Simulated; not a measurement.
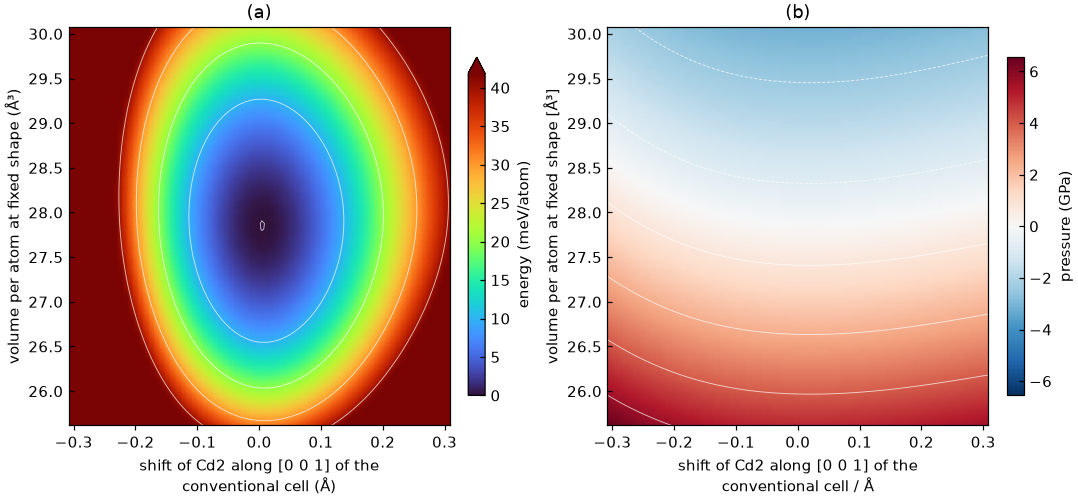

Cd₂SeS (P3m1, No. 156; 4 atoms in the cell). The energy is mapped over a free internal coordinate and the cell. First axis: shift of Cd2 along [0 0 1] of the conventional cell, Cartesian (0 0 1), its symmetry partners moved as symmetry demands (measured in the relaxed cell). Second axis: volume per atom at fixed shape. Nothing is relaxed (all other coordinates fixed). The grid has 5 × 5 points. Points are written as (first, second). Energies: meV/atom, counted from the lowest grid point. The calculation used DFT PBE, scalar-relativistic, plane waves, PAW. Settings: cutoff 420 eV, k-mesh 9×9×4 in the order of the run's cell vectors, gaussian smearing 0.05 eV, no spin polarisation.

Panel (a) is the energy; panel (b) is the computed pressure, in GPa.

The picture shows a smooth colour map with a few white contour lines, one colour for all values above the top of the scale. Between grid points the surface is interpolated.

Question: How does the pressure vary over the map, and what is it at the lowest grid point?

Answer: It runs from −3.1 GPa at (0.000 Å, 30.07 Å³) to 6.6 GPa at (−0.308 Å, 25.62 Å³). At the lowest grid point, (0.000 Å, 27.85 Å³), it is 0.0 GPa. The pressure is minus the slope of the energy with volume, so it vanishes at the true minimum, which need not be a grid point.

```
second ↓, first →  −0.308  −0.154  0.000  0.154  0.308
            30.07    −2.1    −2.9   −3.1   −3.0   −2.8
            28.96    −0.6    −1.5   −1.7   −1.6   −1.3
            27.85     1.3     0.3    0.0    0.1    0.5
            26.73     3.6     2.5    2.2    2.3    2.7
            25.62     6.6     5.3    4.9    5.1    5.5
```

Timing: the run behind this (4 atoms in its input) took 13 min of wall time on one thread of Arm Neoverse N1. Launch command: `dft run input.yaml --threads 1 --pin off --max-ram 2048MiB --backend cpu --events-out ev --progress --plain --runs-dir out`. The host was shared, and the program was a development build.
